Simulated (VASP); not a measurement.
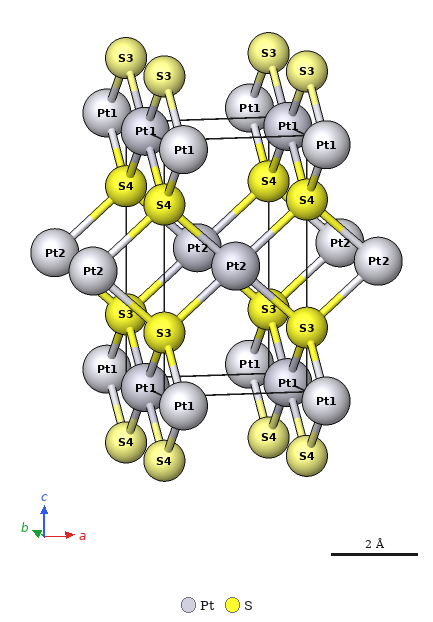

The structure as given in the input (ball-and-stick view of the cell of the calculation, seen slightly off an axis; neighbours outside the cell are drawn fainter; atoms are numbered from 1 in the order of the input).

## Single-point calculation at one volume of an equation of state of PtS

The run: single-point calculation at one volume of an equation of state of PtS (4 atoms in the cell). Method and program: Kohn-Sham DFT of a periodic cell, PBEsol, VASP PAW PBE potentials, recommended, no spin polarisation (VASP 6.6.1).

The structure derives from a Materials Project entry. Its volume is 0.97 times that of the source entry. It belongs to a series of runs on one base structure; here: grid = ENCUT=550 k=9x9x6 ISMEAR=0 SIGMA=0.05 PREC=Accurate EDIFF=1e-06 LREAL=False ADDGRID=False LASPH=True; volume scaled by 0.97.

INCAR
```
SYSTEM = PtS
ADDGRID = .FALSE. ; ALGO = Normal
EDIFF = 1E-6 ; ENCUT = 550
GGA = PS ; ISIF = 2
ISMEAR = 0 ; LASPH = .TRUE.
LCHARG = .FALSE. ; LREAL = .FALSE.
LWAVE = .FALSE. ; NELM = 100
PREC = Accurate ; SIGMA = 0.05
```

KPOINTS
```
k-points
0
G
  9 9 6
  0 0 0
```

POSCAR
```
PtS
1.0
    3.4591617233      0.0000000000      0.0000000000
    0.0000000000      3.4591617233      0.0000000000
    0.0000000000      0.0000000000      6.0545089194
Pt S
2 2
Direct
    0.0000000000      0.5000000000      0.0000000000
    0.5000000000      0.0000000000      0.5000000000
    0.0000000000      0.0000000000      0.2500000000
    0.0000000000      0.0000000000      0.7500000000
```

Hardware: 1 thread of Intel Xeon @ 2.90GHz (Ice Lake), 128 GiB of memory available, shared host.

Launch command:
```bash
cat potpaw_PBE.64/Pt/POTCAR potpaw_PBE.64/S/POTCAR > POTCAR
mpirun -np 1 vasp_std > vasp.out
```

OSZICAR
```
N       E                     dE             d eps       ncg     rms          rms(c)
DAV:   1     0.189799848469E+03    0.18980E+03   -0.16126E+04  2400   0.154E+03
DAV:   2    -0.149393265437E+02   -0.20474E+03   -0.19430E+03  2884   0.289E+02
DAV:   3    -0.254100305359E+02   -0.10471E+02   -0.10200E+02  2912   0.650E+01
DAV:   4    -0.256293677900E+02   -0.21934E+00   -0.21880E+00  2780   0.101E+01
DAV:   5    -0.256347337912E+02   -0.53660E-02   -0.53638E-02  2920   0.152E+00    0.218E+01
DAV:   6    -0.246115911665E+02    0.10231E+01   -0.41490E+00  2544   0.171E+01    0.112E+01
DAV:   7    -0.245074928198E+02    0.10410E+00   -0.33611E-01  2584   0.527E+00    0.518E+00
DAV:   8    -0.244819108262E+02    0.25582E-01   -0.56626E-02  2968   0.187E+00    0.575E-01
DAV:   9    -0.244807897304E+02    0.11211E-02   -0.52590E-03  2680   0.573E-01    0.302E-01
DAV:  10    -0.244808482476E+02   -0.58517E-04   -0.10586E-03  2828   0.214E-01    0.665E-02
DAV:  11    -0.244808217860E+02    0.26462E-04   -0.53929E-05  2716   0.462E-02    0.351E-02
DAV:  12    -0.244808167444E+02    0.50416E-05   -0.30255E-05  2788   0.337E-02    0.954E-03
DAV:  13    -0.244808162525E+02    0.49191E-06   -0.95043E-07  1588   0.803E-03
   1 F= -.24480816E+02 E0= -.24480816E+02  d E =-.221269E-11
```

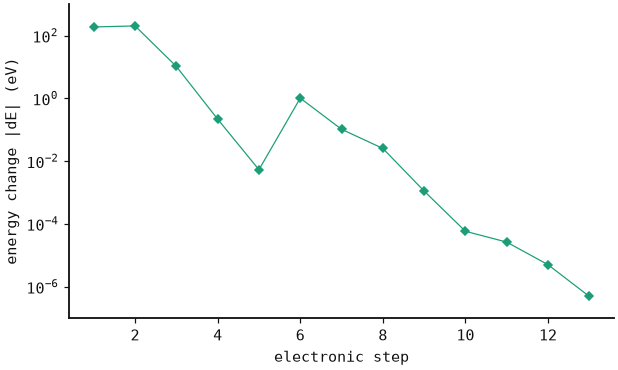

Convergence of the self-consistent field: energy change |dE| against the electronic step. It takes 13 electronic steps. The density is held fixed in the first few steps, and dE rises again when its update begins.

Parts of OUTCAR
```
SYSTEM = PtS
   EDIFF = 1E-6
   ENCUT = 550
   GGA = PS
   ISIF = 2
   ISMEAR = 0
   LASPH = .TRUE.
   LREAL = .FALSE.
   NELM = 100
   PREC = Accurate

 Found     60 irreducible k-points:

 Following reciprocal coordinates:
            Coordinates               Weight
  0.000000  0.000000  0.000000      1.000000
  0.111111  0.000000  0.000000      4.000000
  0.222222  0.000000  0.000000      4.000000
  0.333333  0.000000  0.000000      4.000000
  0.444444  0.000000  0.000000      4.000000
  0.111111  0.111111  0.000000      4.000000
   k-points           NKPTS =     60   k-points in BZ     NKDIM =     60   number of bands    NBANDS=     20
   number of dos      NEDOS =    301   number of ions     NIONS =      4
   total plane-waves  NPLWV =  37632
   dimension x,y,z NGX =    28 NGY =   28 NGZ =   48
   dimension x,y,z NGXF=    56 NGYF=   56 NGZF=   96
   ions per type =               2   2
   NGX,Y,Z   is equivalent  to a cutoff of  13.46, 13.46, 13.18 a.u.
   NGXF,Y,Z  is equivalent  to a cutoff of  26.91, 26.91, 26.36 a.u.
 SYSTEM =  PtS
   PREC   = accura    normal or accurate (medium, high low for compatibility)
   ISTART =      0    job   : 0-new  1-cont  2-samecut
   ICHARG =      2    charge: 1-file 2-atom 10-const
   ISPIN  =      1    spin polarized calculation?
   LNONCOLLINEAR =      F non collinear calculations
   LSORBIT =      F    spin-orbit coupling
   LASPH  =      T    aspherical Exc in radial PAW
   ENCUT  =  550.0 eV  40.42 Ry    6.36 a.u.   6.61  6.61 11.58*2*pi/ulx,y,z
   NELM   =    100;   NELMIN=  2; NELMDL= -5     # of ELM steps
   EDIFF  = 0.1E-05   stopping-criterion for ELM
   LREAL  =      F    real-space projection
   EDIFFG = 0.1E-04   stopping-criterion for IOM
   NSW    =      0    number of steps for IOM
   IBRION =     -1    ionic relax: 0-MD 1-quasi-New 2-CG
   NFREE  =      0    steps in history (QN), initial steepest desc. (CG)
   ISIF   =      2    stress and relaxation
   ISYM   =      2    0-nonsym 1-usesym 2-fastsym
   POTIM  = 0.5000    time-step for ionic-motion
   TEBEG  =    0.0;   TEEND  =   0.0 temperature during run
   PSTRESS=    0.0 pullay stress
   NELECT =      32.0000    total number of electrons
   NUPDOWN=      -1.0000    fix difference up-down
   EMIN   =  10.00;   EMAX   =-10.00  energy-range for DOS
   EFERMI =   0.00;   METHOD = LEGACY
   ISMEAR =     0;   SIGMA  =   0.05  broadening in eV -4-tet -1-fermi 0-gaus
   EFERMI_NEDOS =   21; number of points for ismear=-14 and -15
   IALGO  =     38    algorithm
   IMIX   =      4    mixing-type and parameters
     AMIX     =   0.40;   BMIX     =  1.00
     AMIX_MAG =   1.60;   BMIX_MAG =  1.00
  volume/ion in A,a.u.               =      18.11       122.22
  Fermi-wavevector in a.u.,A,eV,Ry     =   1.246765  2.356044 21.149209  1.554423
  Thomas-Fermi vector in A             =   2.380928
   LORBIT       =      0    0 simple, 1 ext, 2 COOP (PROOUT), +10 PAW based schemes
   GGA     = PS    functional components
   LHFCALC =     F    Hartree Fock is set to
   AEXX    =    0.0000 exact exchange contribution
   IVDW    =     0    specifies the selected vdW correction
   LEPSILON=     F    determine dielectric tensor
   LRPA    =     F    only Hartree local field effects (RPA)
 non-spin polarized calculation
 Gauss-broadening in eV      SIGMA  =   0.05
  energy-cutoff  :      550.00
  volume of cell :       72.45
 maximum number of plane-waves:      2143
 NGX is ok and might be reduce to    28
   NGX = 13   NGY = 13   NGZ = 23

 number of electron      32.0000003 magnetization

 Free energy of the ion-electron system (eV)
  ---------------------------------------------------
  ext. energy  EPLUGINS =         0.00000000
  ---------------------------------------------------
  free energy    TOTEN  =       -24.48081625 eV

  energy without entropy =      -24.48081625  energy(sigma->0) =      -24.48081625

 E-fermi :   7.1083     XC(G=0): -11.1914     alpha+bet :-12.5671

 val. band max:        6.8934355584   @ k =   0.4444   0.4444   0.0000
 cond. band min:       7.5494461093   @ k =   0.4444   0.4444   0.0000
 fundamental gap:      0.6560105509
 Fermi energy:         7.1083186849

 k-point     1 :       0.0000    0.0000    0.0000
  band No.  band energies     occupation
      1      -8.6588      2.00000
      2      -6.3655      2.00000
      3      -2.1462      2.00000
      4       0.4909      2.00000
      5       0.4909      2.00000
      6       2.4837      2.00000
      7       3.4864      2.00000
      8       3.9402      2.00000
      9       4.1779      2.00000
     10       4.1779      2.00000
     11       4.7283      2.00000
     12       4.7283      2.00000
     13       4.7700      2.00000
     14       4.9890      2.00000
     15       5.0945      2.00000
     16       5.4929      2.00000
     17      10.5498      0.00000
     18      10.5498      0.00000
     19      10.7931      0.00000
     20      12.1144      0.00000

 k-point     2 :       0.1111    0.0000    0.0000
  band No.  band energies     occupation
      1      -8.5644      2.00000
      2      -6.3963      2.00000
      3      -2.0192      2.00000
      4       0.5189      2.00000
      5       0.5361      2.00000
      6       2.3460      2.00000
      7       3.0372      2.00000
      8       3.8537      2.00000
      9       3.9839      2.00000
     10       4.4239      2.00000
     11       4.5109      2.00000
     12       4.7367      2.00000
     13       4.7924      2.00000
     14       5.1726      2.00000
     15       5.3678      2.00000
     16       5.6665      2.00000
     17      10.0220      0.00000
     18      10.4491      0.00000
     19      11.0613      0.00000
     20      12.5581      0.00000

 k-point     3 :       0.2222    0.0000    0.0000
  band No.  band energies     occupation
      1      -8.3112      2.00000
      2      -6.4745      2.00000
      3      -1.6706      2.00000
      4       0.5915      2.00000
      5       0.6996      2.00000
      6       1.4711      2.00000
      7       2.9877      2.00000
      8       3.3922      2.00000
      9       3.9851      2.00000
     10       4.1035      2.00000
     11       4.6742      2.00000
     12       4.7582      2.00000
     13       4.8172      2.00000
     14       5.3911      2.00000
     15       5.8882      2.00000
     16       5.9444      2.00000
     17       9.5045      0.00000
     18      10.1952      0.00000
     19      11.0490      0.00000
     20      11.7260      0.00000

 k-point     4 :       0.3333    0.0000    0.0000
  band No.  band energies     occupation
      1      -7.9923      2.00000
      2      -6.5631      2.00000
      3      -1.2026      2.00000
      4       0.4651      2.00000
      5       0.6771      2.00000
      6       1.0184      2.00000
      7       3.0359      2.00000
      8       3.2897      2.00000
      9       3.2916      2.00000
     10       4.2107      2.00000
     11       4.5297      2.00000
     12       4.7828      2.00000
     13       4.9435      2.00000
     14       5.7931      2.00000
     15       6.0499      2.00000
     16       6.3447      2.00000
     17       9.4664      0.00000
     18       9.5423      0.00000
     19       9.9086      0.00000
     20      11.9550      0.00000

 k-point     5 :       0.4444    0.0000    0.0000
  band No.  band energies     occupation
      1      -7.7610      2.00000
      2      -6.6208      2.00000
      3      -0.7635      2.00000
      4      -0.2472      2.00000
      5       0.7348      2.00000
      6       1.4280      2.00000
      7       2.6471      2.00000
      8       2.8456      2.00000
      9       3.7435      2.00000
     10       4.1957      2.00000
     11       4.4383      2.00000
     12       4.6530      2.00000
     13       4.7990      2.00000
     14       6.0271      2.00000
     15       6.4072      2.00000
     16       6.6114      2.00000
     17       8.3718      0.00000
     18       9.7226      0.00000
     19       9.8096      0.00000
     20      12.0333      0.00000

 k-point     6 :       0.1111    0.1111    0.0000
  band No.  band energies     occupation
      1      -8.4691      2.00000
      2      -6.4264      2.00000
      3      -1.8905      2.00000
      4       0.4573      2.00000
      5       0.6701      2.00000
      6       2.3155      2.00000
      7       2.5775      2.00000
      8       3.7236      2.00000
      9       4.1703      2.00000
     10       4.3874      2.00000
     11       4.4695      2.00000
     12       4.6375      2.00000
     13       4.8885      2.00000
     14       5.0353      2.00000
     15       5.7161      2.00000
     16       5.7709      2.00000
     17       9.9475      0.00000
     18       9.9507      0.00000
     19      11.3585      0.00000
     20      12.8907      0.00000

 [... further k-points ...]

------------------------ aborting loop because EDIFF is reached ----------------------------------------

  FORCE on cell =-STRESS in cart. coord.  units (eV):
  Direction    XX          YY          ZZ          XY          YZ          ZX
  --------------------------------------------------------------------------------------
  -------------------------------------------------------------------------------------
  Total        0.6646241      0.6646241      0.8806783      0.0000000      0.0000000      0.0000000
  in kB       14.6982635     14.6982635     19.4763333      0.0000000      0.0000000      0.0000000
  external PRESSURE =      16.2909534 kB  Pullay stress =       0.0000000 kB

 VOLUME and BASIS-vectors are now :
 -----------------------------------------------------------------------------
  energy-cutoff  :      550.00
  volume of cell :       72.45
      direct lattice vectors                 reciprocal lattice vectors
     3.459161723  0.000000000  0.000000000     0.289087380  0.000000000  0.000000000
     0.000000000  3.459161723  0.000000000     0.000000000  0.289087380  0.000000000
     0.000000000  0.000000000  6.054508919     0.000000000  0.000000000  0.165166162

 POSITION                                       TOTAL-FORCE (eV/Angst)
 -----------------------------------------------------------------------------------
      0.00000      1.72958      0.00000        -0.000000      0.000000      0.000000
      1.72958      0.00000      3.02725        -0.000000      0.000000      0.000000
      0.00000      0.00000      1.51363         0.000000     -0.000000      0.000000
      0.00000      0.00000      4.54088         0.000000     -0.000000     -0.000000
 -----------------------------------------------------------------------------------
    total drift:                                0.000000      0.000000      0.000000

  FREE ENERGIE OF THE ION-ELECTRON SYSTEM (eV)
  ---------------------------------------------------
  free  energy   TOTEN  =       -24.4808162525 eV

  energy  without entropy=      -24.4808162525  energy(sigma->0) =      -24.48081625
```

CONTCAR
```
PtS
   1.00000000000000
     3.4591617232999998    0.0000000000000000    0.0000000000000000
     0.0000000000000000    3.4591617232999998    0.0000000000000000
     0.0000000000000000    0.0000000000000000    6.0545089193999999
  Pt              S
     2     2
Direct
     0.0000000000000000    0.5000000000000000    0.0000000000000000
     0.5000000000000000    0.0000000000000000    0.5000000000000000
     0.0000000000000000    0.0000000000000000    0.2500000000000000
     0.0000000000000000    0.0000000000000000    0.7500000000000000

  0.00000000E+00  0.00000000E+00  0.00000000E+00
  0.00000000E+00  0.00000000E+00  0.00000000E+00
  0.00000000E+00  0.00000000E+00  0.00000000E+00
  0.00000000E+00  0.00000000E+00  0.00000000E+00
```

Summary

| quantity | value |
| --- | --- |
| outcome | converged |
| space group (tolerance 0.01 Å) | P4₂/mmc (131) |
| electrons treated | 32 |
| free energy | −24.4808 eV |
| Fermi energy | 7.108 eV |
| gap on the k-point mesh | 0.66 eV |
| pressure | 1.63 GPa |
| largest force (length of the vector) | under 0.001 eV/Å |
| wall time | 64 s |
| peak memory | 0.24 GiB |

Settings noted for this run: grid = ENCUT=550 k=9x9x6 ISMEAR=0 SIGMA=0.05 PREC=Accurate EDIFF=1e-06 LREAL=False ADDGRID=False LASPH=True; volume scaled by 0.97. The settings depart from the standard set-up of this series, which can bear on the numbers. Spin–orbit coupling is left out, which matters for Pt.
